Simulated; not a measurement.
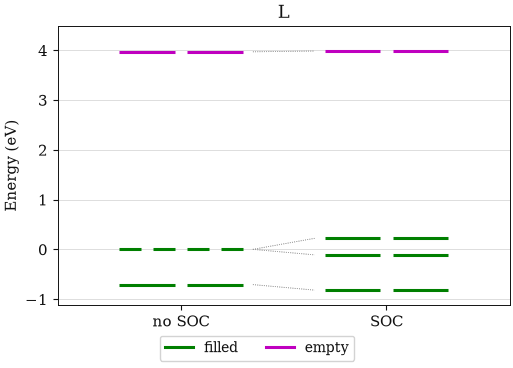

Levels at L, each bar one state with spin counted. Zero is the valence top without spin-orbit coupling, and the two sets are aligned on the mean of the six top valence states at L.

System: antifluorite-type K₂Te, space group Fm-3m, 3 atoms in the primitive cell, relaxed with r2SCAN; cubic a = 8.182 Å. Run without spin-orbit coupling: PBE, built-in PAW set, 6×6×6 k mesh, 420 eV cutoff, Fermi-Dirac smearing of 0.02 eV. Run with it: PBE, built-in PAW set, 6×6×6 k mesh, 420 eV cutoff, fixed occupations. Neither carries moments.

**How does spin-orbit coupling change the valence top at L?**

Without it a twofold level lies 0.708 eV above a single one. The coupling mixes them into three pairs, the lower two 0.332 and 1.040 eV under the top one.

**What happens to the direct gaps?**

The vertical gap goes from 3.97 to 3.76 eV at L.

**And the smallest gap over all k points computed?**

It narrows from 2.18 eV (valence top at L, conduction bottom at Γ) to 1.97 eV.

LDA, GGA and most meta-GGA functionals understate gaps.

Of two timed runs behind this (inputs of 3 atoms), the shorter took 3.2 s of wall time and the longer 9.9 s, on 2 threads of Intel Xeon Platinum 8488C (Sapphire Rapids). Among them: PBE band structure, 3.2 s. The hosts were shared with other jobs. The program was a development build.
